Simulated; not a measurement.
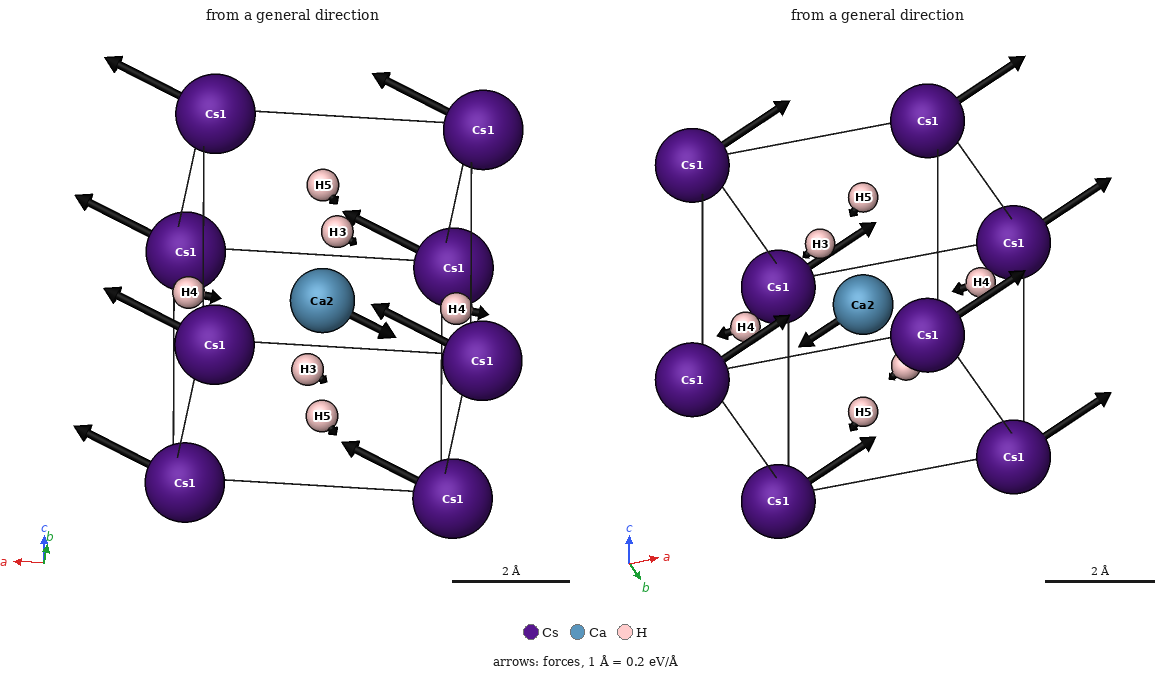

This spheres-only model is shown from two general directions. The edges of the simulation cell are marked. The arrows are the computed forces on the atoms.

System: CsCaH3. The calculation used DFT LDA, scalar-relativistic, plane waves, PAW, with wavefunction cutoff 420 eV, k-grid 6×6×6, Gaussian smearing of 0.05 eV, no spin polarisation.

Question: Is the structure at a minimum of the energy?

Answer: No. The atoms still feel forces of up to about 0.31 eV/Å, far above a usual threshold of 0.01 to 0.03 eV/Å.

Question: Identify the atom with the maximum force.

Answer: Cs1, about 0.31 eV/Å.

Provenance: a structure listed in the Materials Project. The cell was then strained or its atoms displaced on purpose. A calculation with the program used it as input.

The LDA single point behind this (5 atoms in its input) needed 11 s (wall time) on one thread (processor not recorded). The program was a development build.
